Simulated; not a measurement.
# A point defect in Al2GaN3: what the electrons do

Supercell: a = 6.26 Å, b = 8.28 Å, c = 10.59 Å, α = 73.79°, β = 81.50°, γ = 79.10°.

Theory: DFT PBE, scalar-relativistic, plane waves, PAW.

Core electrons are frozen (PAW), so the maps are meaningful between the atoms, not at the nuclei.

Part 1: The defect

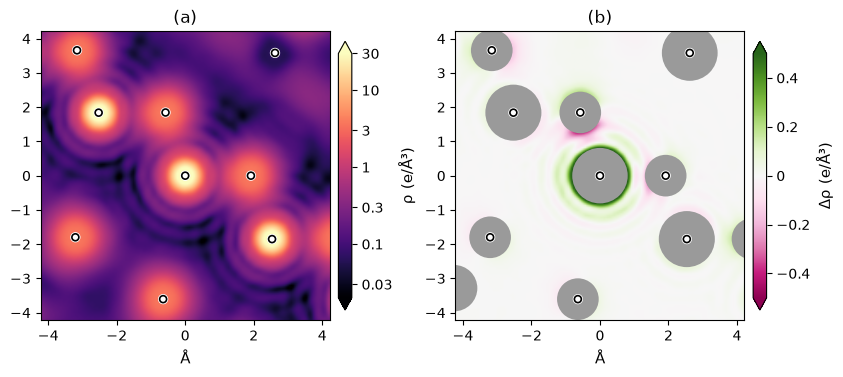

A point defect in Al2GaN3, in a 48-site supercell (relaxed): (a) valence pseudo-density and (b) its difference from the perfect crystal, on a plane through the defect site (centre) and two of its neighbours; periodic copies of the defect may show near the edges. Circles mark nuclei; grey discs cover the cores in (b).

Host space group Cm; k mesh 2×2×1, Gaussian smearing of 0.05 eV; spin-polarised. The host cell comes from a database of computed structures, not from a measurement. Periodic copies of the defect are only 6.3 Å apart, so its states may overlap. The defect started at one place with small seeded moments; other sites and spin states weren't tried.

**Which defect is it: a nitrogen vacancy, interstitial H or Ge on an aluminium site?**

Ge on an aluminium site: the site holds an atom whose density differs from that of its host twins. Counted by group (filled d shells left out), the cell holds 1 valence electron more than the perfect one, and no moment. The electron count is odd, yet no moment remains: both spins share partly filled bands (by smearing, or filled at some k-points only), which isn't shown to be the ground state.

Part 2: States near the Fermi level

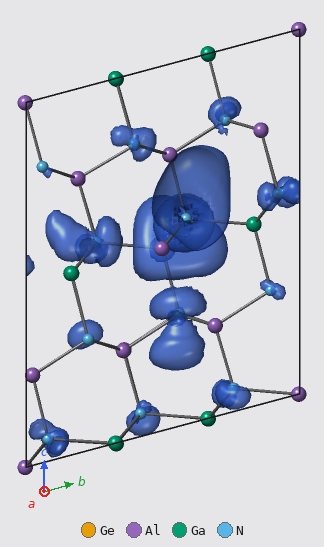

Ge on an aluminium site in Al2GaN3 (48-site supercell, relaxed). Density of the Kohn–Sham states between −0.25 and +0.25 eV from the Fermi level, scaled to one electron: blue surface at 0.006 1/Å³, in the supercell (defect at the centre) seen along the a axis.

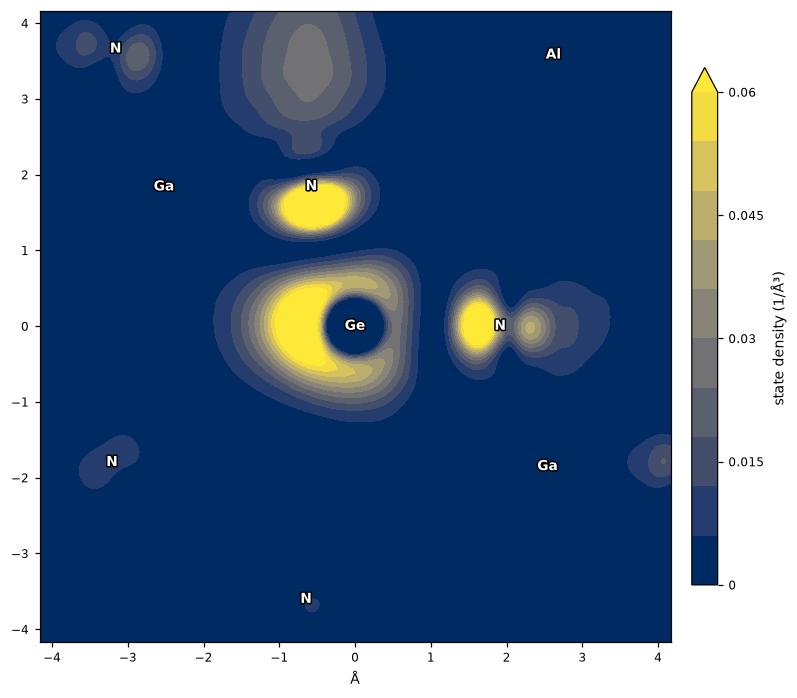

The same field as a map on a plane through the defect site (centre) and two of its neighbours; periodic copies of the defect may show near the edges.

**Is this a localised defect state, and where does it sit?**

The state is partly localised: about 45 % of it stands above the even share that like atoms far from the site hold, and about 55 % lies on the five atoms within 2.0 Å of the site, out of 48. The largest shares are on the Ge atom at the site (15 %), three N atoms 1.9 Å from the site (30 % together) and one N atom 1.9 Å from the site (under 10 %).
Shares are sums over atomic cells sized by the Bader volumes.
The cell has no gap at its Fermi level, and in so small a cell a shallow state also piles up near the site, so this doesn't show a bound level.
Projected on a minimal set of atomic orbitals, a measure other than the cells, its character is N 2s (20 %), N 2p (20 %) and Ge 4s (20 %).
The window holds 1.0 one-electron states a cell.
The perfect supercell's gap on this k mesh is 3.3 eV (semilocal functionals narrow gaps, and a coarse mesh can miss the band edges).

Part 3: Changing the charge

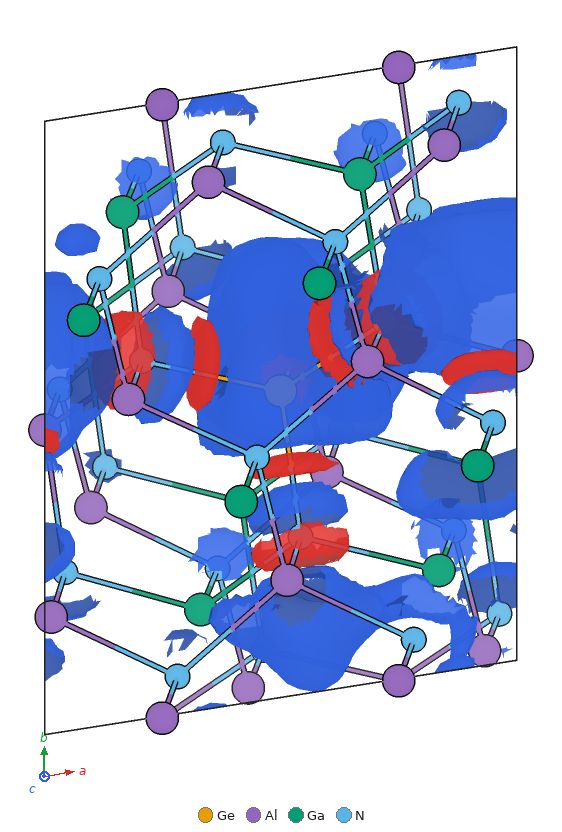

*Ge on an aluminium site in Al2GaN3 (48-site supercell, charge +1 at the neutral defect's positions). Change of density from the neutral defect, for each electron removed, positive where density is lost: blue surfaces at +0.005 and red ones at −0.005 1/Å³, in the supercell (defect at the centre) seen along the c axis (the regions close to the nuclei are left out). Cores are masked to 0.8 Å (Ge), 0.8 Å (Al), 0.8 Å (Ga) and 0.6 Å (N).*

Host space group Cm; k mesh 2×2×1, Gaussian smearing of 0.05 eV; spin-polarised; the charge is compensated by a uniform background, with no correction for the cell's size. The host cell comes from a database of computed structures, not from a measurement. Periodic copies of the defect are only 6.3 Å apart, so its states may overlap. The defect started at one place with small seeded moments; other sites and spin states weren't tried.

**Does the defect hold the charge?**

The map is the change of the whole density, so it holds the host's screening as well as the carrier: about 15 % of it stands above the even share that like atoms far from the site hold, and about 30 % lies on the five atoms within 2.0 Å of the site, out of 48. The largest shares are on the Ge atom at the site (10 %) and three N atoms 1.9 Å from the site (20 % together).
- Shares are sums over atomic cells sized by the Bader volumes.
- Neither charge state keeps a moment in this calculation; in the one with an odd electron count both spins share partly filled bands, which isn't shown to be the ground state.
- The neutral cell has no gap at its Fermi level: its highest electrons sit in a partly filled band, so moments needn't be whole; PBE's narrow gaps, its spreading of carriers and the small cell can add to this.

Run times: 2.5 min (neutral defect), 5.6 s (perfect supercell), 34 s (state densities) and 2.5 min (charged defect), on 4 threads of Arm Neoverse V2, with other jobs on the host.
